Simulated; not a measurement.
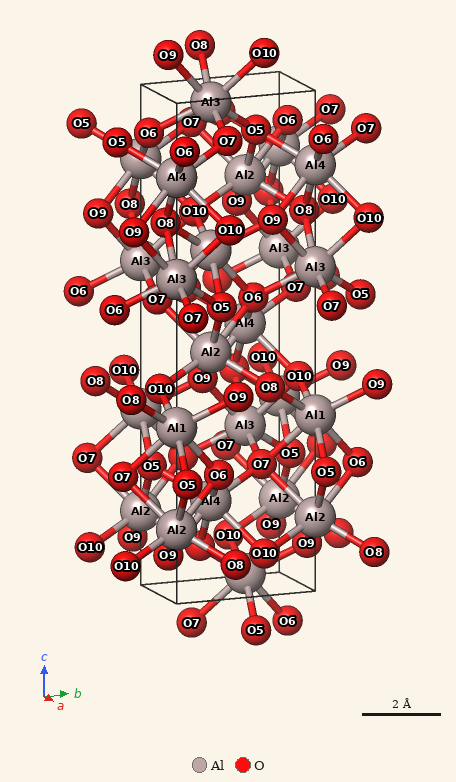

The structure (ball-and-stick view of the cell 3 times as large as that of the calculation, set on its symmetry axes, seen slightly off an axis; bonded neighbours outside the cell are drawn too; atoms are numbered from 1 in the order of the input). Near neighbours in the crystal (not all of them lie inside the picture): Al has 6 O at 1.86 to 1.97 Å; O has 4 Al at 1.86 to 1.97 Å.

**Al2O3: one change and its effect**

System: Al2O3 (R-3c, 10 atoms in the cell).
Method of the first run: DFT, HSE06, plane waves, PAW, no spin polarisation.

The structure derives from an entry of the Crystallography Open Database. The geometry comes from this level: r2SCAN. Text and figures count atoms from 1; the logs count them from 0 in places.

## Input, the first run
```yaml
crystal:
  lattice:
    - [2.3793212207, 1.3737017472, 4.3317945566]
    - [-2.3793212207, 1.3737017472, 4.3317945566]
    - [0.0, -2.7474034945, 4.3317945566]
  atoms:
    - { symbol: Al, position: [0.3519098052, 0.3519098052, 0.3519098052] }
    - { symbol: Al, position: [0.1480901948, 0.1480901948, 0.1480901948] }
    - { symbol: Al, position: [0.6480901948, 0.6480901948, 0.6480901948] }
    - { symbol: Al, position: [0.8519098052, 0.8519098052, 0.8519098052] }
    - { symbol: O, position: [0.5563680095, 0.9436319905, 0.25] }
    - { symbol: O, position: [0.25, 0.5563680095, 0.9436319905] }
    - { symbol: O, position: [0.9436319905, 0.25, 0.5563680095] }
    - { symbol: O, position: [0.4436319905, 0.0563680095, 0.75] }
    - { symbol: O, position: [0.75, 0.4436319905, 0.0563680095] }
    - { symbol: O, position: [0.0563680095, 0.75, 0.4436319905] }
kpoints:
  mp_grid: { grid: [4, 4, 4] }
  band_path:
    path:
      - [0.0, 0.0, 0.0]
      - [0.5, 0.5, 0.5]
      - [0.7662896386, 0.2337103614, 0.5]
      - [0.5, -0.2337103614, 0.2337103614]
      - [0.5, 0.0, 0.0]
      - [0.3668551807, -0.3668551807, 0.0]
      - [0.6331448193, 0.0, 0.3668551807]
      - [0.5, 0.0, 0.5]
    npoints: 1
hamiltonian:
  xc: hse06
scf:
  occupations: { method: fixed }
  n_extra_bands: 6
output:
  forces: true
  stress: true
  eigenvalues: true
```

Command:
```bash
dft run input.yaml --threads 4 --pin off --max-ram 9216MiB --backend cpu --events-out ev --progress --plain --runs-dir out
```

Hardware: 4 threads of Arm Neoverse V1, 24 GiB of memory available, shared host.

## Output, shortened to warnings, some set-up lines, iterations and results (the first run)
```
Warning: output.stress: scf.convergence.dr2_threshold = 1e-7 eV (the SCF's general default) is looser than the 1e-9 eV advised for a printed stress (1e-10 eV for each atom of the cell: 10). What an SCF threshold leaves in a stress goes as its square root, and in the free energy as the threshold itself, and one threshold admits the most on a small cell: of the crystals measured, under no hybrid …
Warning: output.stress: scf.exx.energy_threshold = 1e-6 eV is looser than the 1e-7 eV advised for a stress under a hybrid functional (1e-8 eV for each atom of the cell: 10). Every SCF of the exchange loop can meet its threshold on dr2 while the loop round them stops early: no threshold on dr2 bounds what that leaves in the stress. Set scf.exx.energy_threshold to 1e-7 eV or tighter. The threshold …
Basis set: ecut = 420 eV, 1653 PW (Γ), exchange–correlation on 72×72×72 points (8 copies of the dense FFT grid, shifted against one another)
Symmetry: 12 space group operations
k-points: 13 of 64
Initial density: superposition of atomic densities (neutral atoms: chi_scale 0, normalization atom), corrected by the library's trained network
[...]
SCF iter   1: F=—  HF=-5569.550029 eV  |F-HF|=—  |Δ(HF+E_count)|=         —  Δρ=1.58e-3  dr2=8.63e-4  ethr=1.77e-3  ⟨swp⟩=2.0  Hψ=2971  notcnv=0
SCF iter   2: F=-5569.552137 eV  HF=-5569.551579 eV  |F-HF|=5.58e-4  |Δ(HF+E_count)|=   1.55e-3  Δρ=7.61e-4  dr2=1.10e-4  ethr=1.80e-6  ⟨swp⟩=5.6  Hψ=1383  notcnv=0  defer=4
SCF 1 stopped early in 2 iterations: F = -5569.552137 eV  dr2 = 1.10e-4
SCF iter   1: F=—  HF=-5570.991825 eV  |F-HF|=—  |Δ(HF+E_count)|=         —  Δρ=7.55e-3  dr2=2.43e-2  ethr=2.30e-6  ⟨swp⟩=8.2  Hψ=2149  notcnv=0
SCF iter   2: F=—  HF=-5570.982390 eV  |F-HF|=—  |Δ(HF+E_count)|=   9.44e-3  Δρ=3.85e-3  dr2=5.30e-3  ethr=2.30e-6  ⟨swp⟩=4.1  Hψ=1380  notcnv=0
[... 6 lines ...]
SCF iter   1: F=—  HF=-5570.995067 eV  |F-HF|=—  |Δ(HF+E_count)|=         —  Δρ=3.01e-5  dr2=1.99e-7  ethr=2.11e-7  ⟨swp⟩=3.9  Hψ=946  notcnv=0
SCF iter   2: F=—  HF=-5570.995068 eV  |F-HF|=—  |Δ(HF+E_count)|=   6.07e-7  Δρ=1.86e-5  dr2=1.50e-7  ethr=3.68e-10  ⟨swp⟩=6.5  Hψ=1694  notcnv=0  defer=26
SCF iter   3: F=—  HF=-5570.995068 eV  |F-HF|=—  |Δ(HF+E_count)|=   1.60e-8  Δρ=4.19e-6  dr2=5.56e-9  ethr=3.01e-10  ⟨swp⟩=3.8  Hψ=1128  notcnv=0
SCF iter   4: F=-5570.995068 eV  HF=-5570.995068 eV  |F-HF|=1.42e-9  |Δ(HF+E_count)|=   2.84e-8  Δρ=2.01e-6  dr2=1.61e-9  ethr=8.07e-12  ⟨swp⟩=6.4  Hψ=1437  notcnv=0  defer=15
SCF 3 converged in 4 iterations: F = -5570.995068 eV  dr2 = 1.61e-9
  Residual-converged pass: ⟨swp⟩=2.0  Hψ=780  notcnv=0  max |occ|·‖R‖ = 9.3e-7 eV (tolerance 9.9e-7 eV)  dr2=1.64e-9  dr2_onsite=2.01e-10  max |Δocc| = 0.0e0
hybrid outer 2: dexx = +1.890e-7 eV, tail = 7.82e-9 eV, Δε = 1.10e-3 eV (about 2.47e-5 eV left of the loop's levels), ΔF = 2.44e-3 eV/Å (tail 1.98e-4)
NSCF: frozen V_eff on 8 k-points
hybrid SCF converged: 2 outer / 11 inner (+2 warm-up), last move |dexx| = 1.89e-7 eV, tail = 7.82e-9 eV
Stability not checked: this state was not tested for a lower state beside it, because the functional holds exact exchange (a hybrid, or Hartree-Fock), whose exchange loop this test does not read (fock_operator; see scf.lower_state_search)
Free energy (F): -5570.995068 eV
Frozen-core exchange: fock
Harris-Foulkes:  -5570.995068 eV  (|F-HF|=1.42e-9)
Internal energy: -5570.995068 eV  (E = F + TS)
E sigma→0 (E₀):  -5570.995068 eV
Fermi energy:    6.469481 eV
--- Per-component energies (eV) ---
  E_band       = -19.602340
  E_kinetic    = 1190.906181
  E_local      = -1979.762388  (includes V_loc(G=0)·N_el)
  E_nonlocal   = 316.427735
  E_hartree    = 737.306361
  E_xc         = -494.695894
  E_vxc        = -557.572489  (∫ρ·V_xc dr)
  E_exx        = -136.407759  (= α·E_x^exact, valence–valence)
  E_paw        = -2806.575586  (= ΣΔE_a)
  E_vpaw       = -191.411257  (= ΣTr[D̂ρ^β])
  E_aug_tail   = 0.015021  (compensation charges beyond the density's cutoff)
  E_ewald      = -2397.869386
  E_core_change = -0.339352  (= ΣΔE_core)
  E_smearing   = -0.000000  (= −TS)
  E_closure    = 0.000001  (closes the sum)
  Σ components = -5570.995068   (vs F -5570.995068, Δ=0.00e0)
--- Forces (eV/Å), atoms counted from 1 ---
  atom   1  Al     0.00000000     0.00000000    -0.01760751
  atom   2  Al     0.00000000    -0.00000000     0.01760751
  atom   3  Al    -0.00000000    -0.00000000     0.01760751
  atom   4  Al    -0.00000000     0.00000000    -0.01760751
  atom   5  O     -0.02644239     0.00000000     0.00000000
  atom   6  O      0.01322120    -0.02289978    -0.00000000
  atom   7  O      0.01322120     0.02289978     0.00000000
  atom   8  O      0.02644239     0.00000000     0.00000000
  atom   9  O     -0.01322120     0.02289978     0.00000000
  atom  10  O     -0.01322120    -0.02289978    -0.00000000
  max |Σ_I F_I| component: 6.94e-18 eV/Å
--- Stress (GPa, compression-positive) ---
       -0.997132       0.000000       0.000000
        0.000000      -0.997132      -0.000000
        0.000000      -0.000000      -0.979165
  P = ⅓ Tr σ = -0.9911 GPa (-9.911 kbar)
```

The second run used a changed input.

## The two runs side by side

| quantity | the first run | the second run |
| --- | --- | --- |
| outcome | converged | converged |
| free energy per atom (eV) | −557.0995 | −558.9582 |
| gap on the mesh (eV) | 8.11 | 8.06 |
| pressure (GPa) | −0.99 | −2.15 |
| largest force (eV/Å) | 0.026 | 0.011 |
| SCF iterations | 13 | 11 |
| irreducible k-points | 13 | 13 |
| plane waves at Γ | 1653 | 2169 |
| wall time (shared host) | 48 s | 61 s |

What was changed in the input?

The change (lines with − go, lines with + come):
```diff
-  xc: hse06
+  xc: r2scanh
```

The total energies belong to different methods, so their difference says nothing on which is more stable or more accurate. The gap on the mesh goes from 8.11 to 8.06 eV. The pressure goes from −0.99 to −2.15 GPa. The functional changes from HSE06 to r2scanh. The SCF takes 11 iterations against 13. The default cutoff goes from 420 to 500 eV with the change. The plane waves at Γ go from 1653 to 2169.

## Output, shortened to warnings, some set-up lines, iterations and results (the second run)
```
Warning: output.stress: scf.convergence.dr2_threshold = 1e-7 eV (the SCF's general default) is looser than the 1e-9 eV advised for a printed stress (1e-10 eV for each atom of the cell: 10). What an SCF threshold leaves in a stress goes as its square root, and in the free energy as the threshold itself, and one threshold admits the most on a small cell: of the crystals measured, under no hybrid …
Warning: output.stress: scf.exx.energy_threshold = 1e-6 eV is looser than the 1e-7 eV advised for a stress under a hybrid functional (1e-8 eV for each atom of the cell: 10). Every SCF of the exchange loop can meet its threshold on dr2 while the loop round them stops early: no threshold on dr2 bounds what that leaves in the stress. Set scf.exx.energy_threshold to 1e-7 eV or tighter. The threshold …
Basis set: ecut = 500 eV, 2169 PW (Γ), exchange–correlation on 160×160×160 points (64 copies of the dense FFT grid, shifted against one another)
Symmetry: 12 space group operations
k-points: 13 of 64
Initial density: superposition of atomic densities (neutral atoms: chi_scale 0, normalization atom), corrected by the library's trained network
[...]
SCF iter   1: F=—  HF=-5590.118373 eV  |F-HF|=—  |Δ(HF+E_count)|=         —  Δρ=8.34e-3  dr2=5.65e-2  dr2_τ=6.34e-1  ethr=1.77e-3  ⟨swp⟩=9.5  Hψ=2167  notcnv=0
SCF iter   2: F=—  HF=-5590.640188 eV  |F-HF|=—  |Δ(HF+E_count)|=   5.22e-1  Δρ=5.13e-3  dr2=9.49e-3  dr2_τ=1.59e-3  ethr=1.18e-4  ⟨swp⟩=4.7  Hψ=1343  notcnv=0  defer=2
SCF iter   3: F=-5590.640099 eV  HF=-5590.640141 eV  |F-HF|=4.26e-5  |Δ(HF+E_count)|=   4.70e-5  Δρ=1.10e-3  dr2=4.34e-4  dr2_τ=1.01e-4  ethr=8.99e-7  ⟨swp⟩=4.8  Hψ=1950  …
SCF 1 stopped early in 3 iterations: F = -5590.640099 eV  dr2 = 4.34e-4
SCF iter   1: F=—  HF=-5589.581709 eV  |F-HF|=—  |Δ(HF+E_count)|=         —  Δρ=2.79e-3  dr2=2.78e-3  dr2_τ=1.51e-4  ethr=9.05e-6  ⟨swp⟩=7.0  Hψ=1712  notcnv=0
SCF iter   2: F=—  HF=-5589.581011 eV  |F-HF|=—  |Δ(HF+E_count)|=   6.98e-4  Δρ=9.67e-4  dr2=2.70e-4  dr2_τ=5.15e-5  ethr=5.26e-6  ⟨swp⟩=2.4  Hψ=865  notcnv=0
SCF iter   3: F=—  HF=-5589.581495 eV  |F-HF|=—  |Δ(HF+E_count)|=   4.83e-4  Δρ=1.60e-4  dr2=1.04e-5  dr2_τ=6.27e-7  ethr=5.17e-7  ⟨swp⟩=4.5  Hψ=1011  notcnv=0
SCF iter   4: F=—  HF=-5589.581496 eV  |F-HF|=—  |Δ(HF+E_count)|=   1.32e-6  Δρ=3.01e-5  dr2=5.00e-7  dr2_τ=5.29e-8  ethr=2.04e-8  ⟨swp⟩=4.7  Hψ=1210  notcnv=0
SCF iter   5: F=—  HF=-5589.581496 eV  |F-HF|=—  |Δ(HF+E_count)|=   7.00e-8  Δρ=1.15e-5  dr2=1.82e-7  dr2_τ=6.10e-9  ethr=8.74e-10  ⟨swp⟩=4.1  Hψ=1284  notcnv=0
SCF iter   6: F=-5589.581496 eV  HF=-5589.581496 eV  |F-HF|=4.63e-9  |Δ(HF+E_count)|=   2.93e-8  Δρ=3.26e-6  dr2=8.78e-8  dr2_τ=4.27e-10  ethr=2.11e-10  ⟨swp⟩=2.7  Hψ=872  …
SCF 2 converged in 6 iterations: F = -5589.581496 eV  dr2 = 8.78e-8
SCF iter   1: F=—  HF=-5589.581503 eV  |F-HF|=—  |Δ(HF+E_count)|=         —  Δρ=8.22e-6  dr2=4.55e-8  dr2_τ=4.09e-9  ethr=5.34e-9  ⟨swp⟩=4.8  Hψ=982  notcnv=0
SCF iter   2: F=-5589.581503 eV  HF=-5589.581503 eV  |F-HF|=2.02e-9  |Δ(HF+E_count)|=  7.96e-10  Δρ=2.69e-6  dr2=3.94e-9  dr2_τ=5.27e-10  ethr=9.33e-11  ⟨swp⟩=5.4  Hψ=1276  …
SCF 3 converged in 2 iterations: F = -5589.581503 eV  dr2 = 3.94e-9
  Residual-converged pass: ⟨swp⟩=3.0  Hψ=1081  notcnv=0  max |occ|·‖R‖ = 9.0e-7 eV (tolerance 9.9e-7 eV)  dr2=3.71e-9  dr2_τ=5.05e-10  dr2_onsite=2.18e-10  max |Δocc| = 0.0e0
hybrid outer 2: dexx = +5.614e-9 eV, tail = 9.43e-9 eV, Δε = 1.13e-4 eV (about 1.87e-5 eV left of the loop's levels), ΔF = 8.93e-4 eV/Å (tail 3.40e-4)
NSCF: frozen V_eff on 8 k-points
hybrid SCF converged: 2 outer / 8 inner (+3 warm-up), last move |dexx| = 5.61e-9 eV, tail = 9.43e-9 eV
Stability not checked: this state was not tested for a lower state beside it, because the functional holds exact exchange (a hybrid, or Hartree-Fock), whose exchange loop this test does not read (fock_operator; see scf.lower_state_search)
Free energy (F): -5589.581503 eV
Frozen-core exchange: fock
Harris-Foulkes:  -5589.581503 eV  (|F-HF|=2.02e-9)
Internal energy: -5589.581503 eV  (E = F + TS)
E sigma→0 (E₀):  -5589.581503 eV
Fermi energy:    6.734326 eV
--- Per-component energies (eV) ---
  E_band       = -3.454311
  E_kinetic    = 1194.336806
  E_local      = -1986.732405  (includes V_loc(G=0)·N_el)
  E_nonlocal   = 316.485839
  E_hartree    = 741.819167
  E_xc         = -547.081782
  E_vxc        = -703.836360  (∫ρ·V_xc dr)
  E_exx        = -62.704867  (= α·E_x^exact, valence–valence)
  E_paw        = -2847.327597  (= ΣΔE_a)
  E_vpaw       = -222.271756  (= ΣTr[D̂ρ^β])
  E_aug_tail   = 0.006162  (compensation charges beyond the density's cutoff)
  E_vtau       = 40.331056  (kinetic-family band-sum trace: ∫τ·v_τ [+ j·A + Jᵃ·Aᵃ] dr)
  E_ewald      = -2397.869386
  E_core_change = -0.513437  (= ΣΔE_core)
  E_smearing   = -0.000000  (= −TS)
  E_closure    = -0.000003  (closes the sum)
  Σ components = -5589.581503   (vs F -5589.581503, Δ=0.00e0)
--- Forces (eV/Å), atoms counted from 1 ---
  atom   1  Al     0.00000000     0.00000000    -0.00725898
  atom   2  Al     0.00000000    -0.00000000     0.00725898
  atom   3  Al    -0.00000000    -0.00000000     0.00725898
  atom   4  Al    -0.00000000     0.00000000    -0.00725898
  atom   5  O     -0.01068641     0.00000000    -0.00000000
  atom   6  O      0.00534321    -0.00925470    -0.00000000
  atom   7  O      0.00534321     0.00925470     0.00000000
  atom   8  O      0.01068641     0.00000000    -0.00000000
  atom   9  O     -0.00534321     0.00925470     0.00000000
  atom  10  O     -0.00534321    -0.00925470    -0.00000000
  max |Σ_I F_I| component: 5.20e-18 eV/Å
--- Stress (GPa, compression-positive) ---
       -2.190486       0.000000       0.000000
        0.000000      -2.190486      -0.000000
        0.000000      -0.000000      -2.060186
  P = ⅓ Tr σ = -2.1471 GPa (-21.471 kbar)
```

For both runs: Warnings: the exchange loop's threshold is looser than advised for the stress; the SCF threshold is looser than advised for the printed stress.
